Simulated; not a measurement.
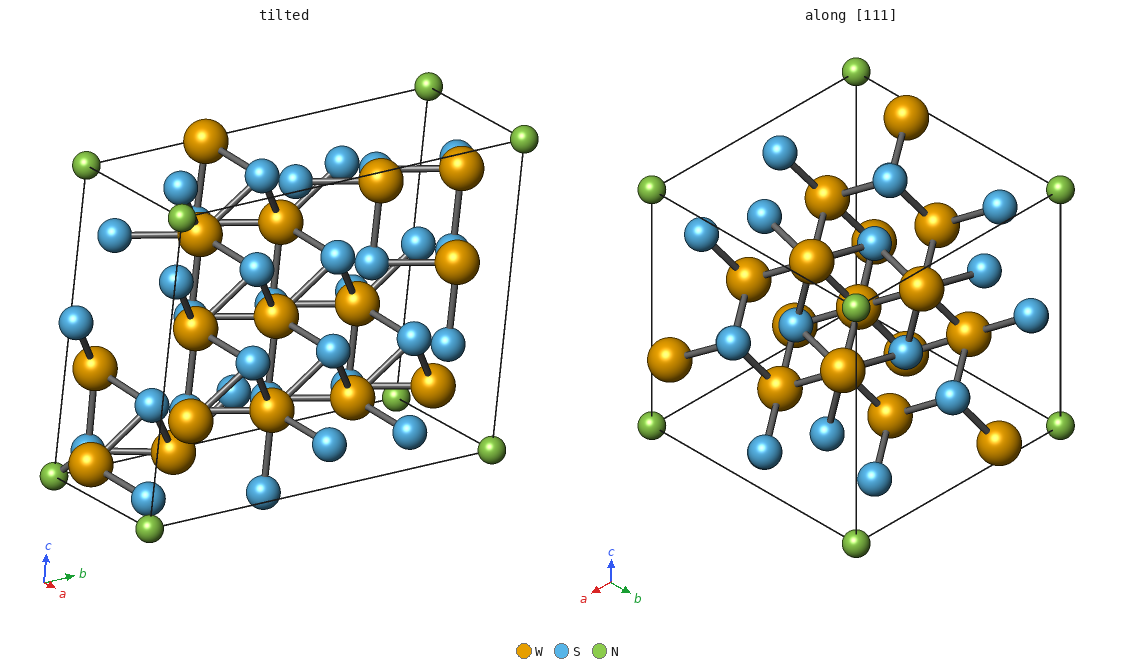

The figure gives a ball-and-stick picture of the atoms, viewed slightly off an axis and along [111]. The simulation cell is drawn as a box. Cell: a = 9.995 Å, b = 9.995 Å, c = 9.995 Å, α = 70.19°, β = 70.19°, γ = 70.19°.

- Its composition is W$_{13}$S$_{26}$N.
- Its symmetry is the lowest possible, P1.
- The cell has 40 atoms, namely 13 W, 26 S, 1 N.
- W bonds to six S in a trigonal prismatic arrangement at about 2.4 Å. Every N atom has one S at about 1.5 Å as neighbours. Some metal-metal contacts may not be counted.
- The contacts within bonding distance build W13S26N layers parallel to (111).

The model was built from a structure listed in the Materials Project, repeated into a supercell with a point defect put in. The atoms were relaxed in a fixed cell with DFT PBE, scalar-relativistic, plane waves, PAW.

Cost: the PBE relaxation behind this (40 atoms in its input) took 65 min on 4 threads of Intel Xeon at 2.5 GHz (Skylake/Cascade Lake), with a peak memory of 3.9 GiB. The host was shared, so the time is rough. The program was a development build.
